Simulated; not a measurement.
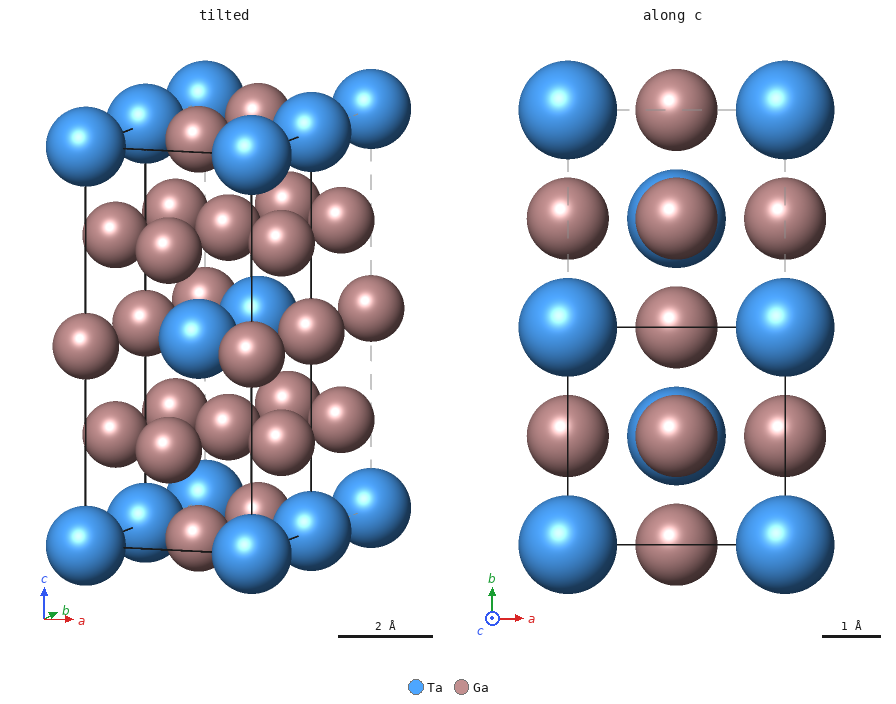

An orthographic spheres-only view of the structure, slightly off an axis and along the c axis. Shown are 1×2×1 repeats of the conventional unit cell, one of them outlined in solid lines. Cell: a = 3.790 Å, b = 3.790 Å, c = 8.664 Å, α = 90.00°, β = 90.00°, γ = 90.00°.

The formula is TaGa3. Space group: I4/mmm (No. 139). Lattice: body-centred tetragonal. With Z = 2, the cell contains 2 Ta, 6 Ga. The neighbours of Ta are twelve Ga in a distorted cuboctahedral arrangement at about 2.7 to 2.9 Å. Ga is linked to eight Ga and four Ta in a distorted cuboctahedral arrangement (about 2.7 to 2.9 Å to Ga, 2.7 to 2.9 Å to Ta).

Origin of the cell: a structure listed in the Materials Project. Earlier steps of the study may have refined or changed the cell and positions. A calculation with the program used it as input.

Timing: the run behind this (4 atoms in its input) took 3.7 min of wall time on one thread of Arm Neoverse V1. The host was shared, and the program was a development build.
